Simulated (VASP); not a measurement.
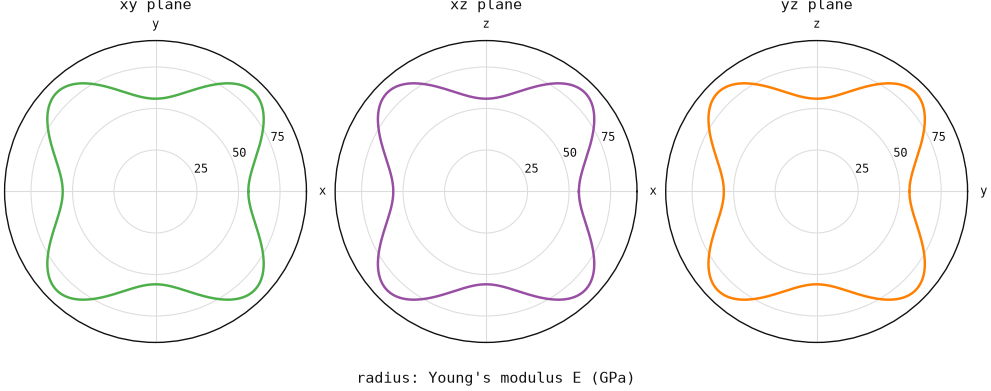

The picture above shows the Young's modulus as a function of direction in the xy, xz and yz planes.

Method: plane-wave DFT, no spin polarisation; elastic constants in Voigt order on the axes of the given cell (VASP 6.6.1). Level: PBE.

For which of these solids was it computed?
A. SnO, P4/nmm (No. 129), 18.9 Å³/atom
B. TaN, P6_3/mmc (No. 194), 10.9 Å³/atom
C. InP, F-43m (No. 216), 26.4 Å³/atom

C, InP: E along x, y, z: 55.9, 55.9, 55.9 GPa. The others give: SnO, E along x, y, z: 14.7, 14.7, 22.8 GPa; TaN, E along x, y, z: 378, 378, 752 GPa.

Time and hardware: 3 timed runs behind this (PBE elastic-constant) needed 12 to 23 min of wall time each, on one MPI rank of various AMD EPYC and Intel Xeon processors. Shared hosts.
